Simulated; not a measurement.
The coordinates of a crystal:

```cif
data_structure
_symmetry_space_group_name_H-M 'P 1'
_symmetry_Int_Tables_number 1
_cell_length_a 3.8782
_cell_length_b 3.8782
_cell_length_c 11.0695
_cell_angle_alpha 90.000
_cell_angle_beta 90.000
_cell_angle_gamma 120.000
_cell_volume 144.18
loop_
_atom_site_label
_atom_site_type_symbol
_atom_site_fract_x
_atom_site_fract_y
_atom_site_fract_z
_atom_site_occupancy
Y1 Y 0.33333 0.66667 0.11828 1
Y2 Y 0.66667 0.33333 0.88172 1
C1 C 0.00000 0.00000 0.00000 1
I1 I 0.33333 0.66667 0.68699 1
I2 I 0.66667 0.33333 0.31301 1
```

> What crystal do these data define?

It has the composition Y₂C I₂. The structure has P-3m1 (No. 164) symmetry and a primitive hexagonal lattice. Counting shared atoms by their share gives 2 Y, 1 C, 2 I, or 5 atoms. Y is linked to three C and three I in a distorted octahedral arrangement (2.59 Å to C, 3.11 Å to I). The neighbours of C are six Y in a distorted octahedral arrangement at 2.59 Å. Each I atom has three Y in a trigonal pyramidal arrangement at 3.11 Å around it. The contacts within bonding distance build Y2CI2 layers parallel to (001).

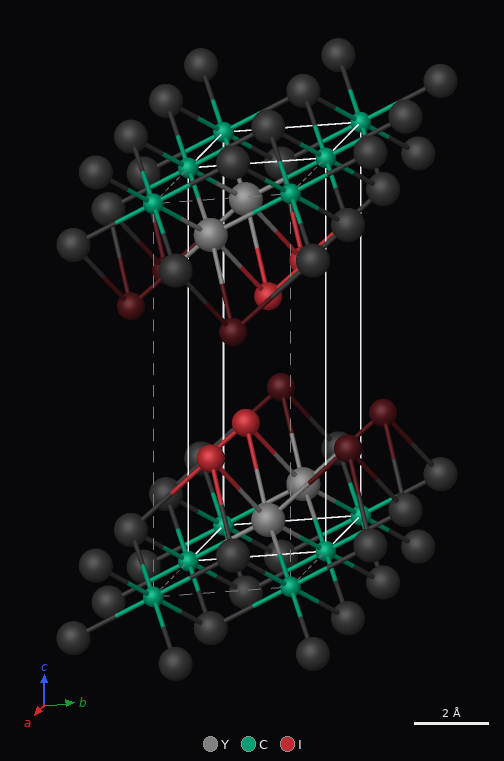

A ball-and-stick rendering, viewed slightly off an axis. A block of 2×1×1 cells is shown, with one conventional unit cell in solid outline. Every bond is drawn to its end, so some atoms lie outside the box, in fainter colours.

The initial geometry was a structure listed in the Materials Project. Earlier steps of the study may have refined or changed the cell and positions. A calculation with the program used it as input.

The PBE+D3(BJ) single point behind this (5 atoms in its input) took 15 s of wall time on one thread (processor not recorded). Command: `dft run input.yaml --threads 1 --pin off --max-ram 1228MiB --backend cpu --events-out ev --progress --plain --runs-dir out`. The program was a development build.
